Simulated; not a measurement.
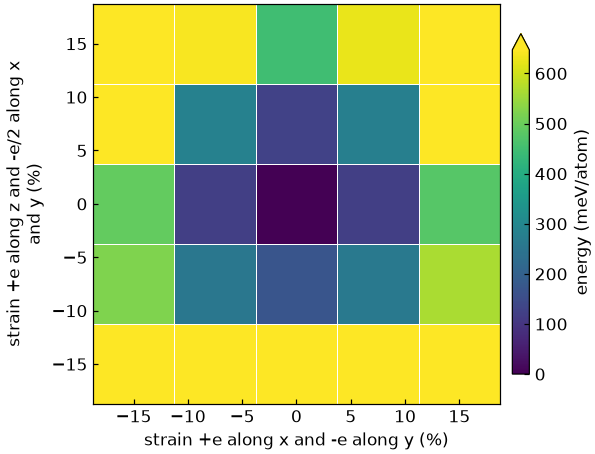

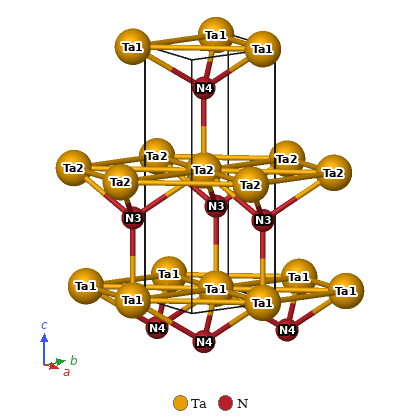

Energy landscape of TaN (P6_3mc, No. 186; 4 atoms in the cell). The energy is mapped over two homogeneous strains (x along [1 0 0], y along [1 2 0], z along [0 0 1] of the conventional cell). The first coordinate is: strain +e along x and -e along y; the second: strain +e along z and -e/2 along x and y. Nothing is relaxed (fractional coordinates fixed). The scan uses a 5 × 5 grid. Points are written as (first, second). Energies: meV/atom, counted from the lowest grid point. The calculation used DFT PBEsol, scalar-relativistic, plane waves, PAW. Settings: cutoff 520 eV, k-mesh 15×15×8 in the order of the run's cell vectors, gaussian smearing 0.15 eV, no spin polarisation.

Drawn: one coloured cell a grid point, one colour for all values above the top of the scale. The second picture is the structure at the lowest point

Summarise what can be read from the map.

The lowest grid point is at (0.0 %, 0.0 %). No other kind of well shows on this grid. The highest grid point, (−15.0 %, 15.0 %), lies 1251 meV/atom above the lowest. Round the minimum the two coordinates are nearly uncoupled.

Grid values (meV/atom):

| second ↓, first → | −15.0 | −7.5 | 0.0 | 7.5 | 15.0 |
| --- | --- | --- | --- | --- | --- |
| 15.0 | 1251 | 642 | 449 | 625 | 1074 |
| 7.5 | 767 | 282 | 127 | 278 | 685 |
| 0.0 | 491 | 119 | 0 | 120 | 476 |
| −7.5 | 523 | 256 | 170 | 263 | 566 |
| −15.0 | 1022 | 850 | 790 | 863 | 1121 |

Each point was launched as `dft run input.yaml --threads 2 --pin off --max-ram 4096MiB --backend cpu --events-out ev --progress --plain --runs-dir out`. Time for the 25 points that were run: 17 min on 2 threads of Arm Neoverse N1, with other jobs on the host.

PAW datasets: the set soft_1.
